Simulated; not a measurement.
CO$_{2}$

```
O C
1.0
     5.21910    0.00000    0.00000
     0.00000    4.72701    0.00000
     0.00000    0.00000    6.58717
O C
8 4
Direct
  0.00000 0.69585 0.60766
  0.50000 0.19585 0.60766
  0.00000 0.30415 0.39234
  0.50000 0.80415 0.39234
  0.00000 0.80415 0.10766
  0.50000 0.30415 0.10766
  0.00000 0.19585 0.89234
  0.50000 0.69585 0.89234
  0.00000 0.50000 0.50000
  0.50000 0.00000 0.50000
  0.00000 0.00000 0.00000
  0.50000 0.50000 0.00000
```

Space group Cmce; a cell that goes back to a database of computed crystals (as listed there, or changed since), not necessarily the ambient phase.

The calculation used Kohn-Sham DFT of a periodic cell, PBEsol, built-in PAW.

> What can the converged valence pseudo-density and electron localisation function tell about the bonding?

C–O (1.17 Å): ρ is about 3.6 e/Å³ halfway; the ELF peaks at about 0.80 between the atoms (inside overlapping PAW spheres, so only a guide): a short, multiple covalent bond.

> Does the calculation give a band gap?

It is gapped, with a Kohn–Sham gap of 6.6 eV on the k-point mesh (the band edges may lie off the mesh, which would make the gap smaller).

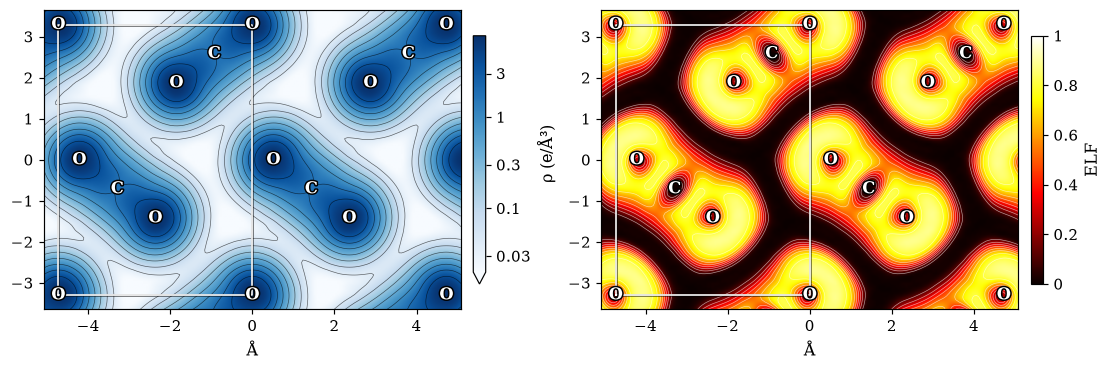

Computed valence pseudo-density and electron localisation function on the (100) plane of the conventional cell, in this order. 

In a PAW calculation such maps are meaningful between the atoms, not at the nuclei.

The PBEsol relaxation behind this (6 atoms in its input) took 8.5 s on 2 threads of Arm Neoverse V2, with a peak memory of 0.36 GiB. The command was `dft run input.yaml --threads 2 --pin off --max-ram 5632MiB --backend cpu --events-out ev --progress --plain --runs-dir out`. The host was shared with other jobs. The program was a development build.
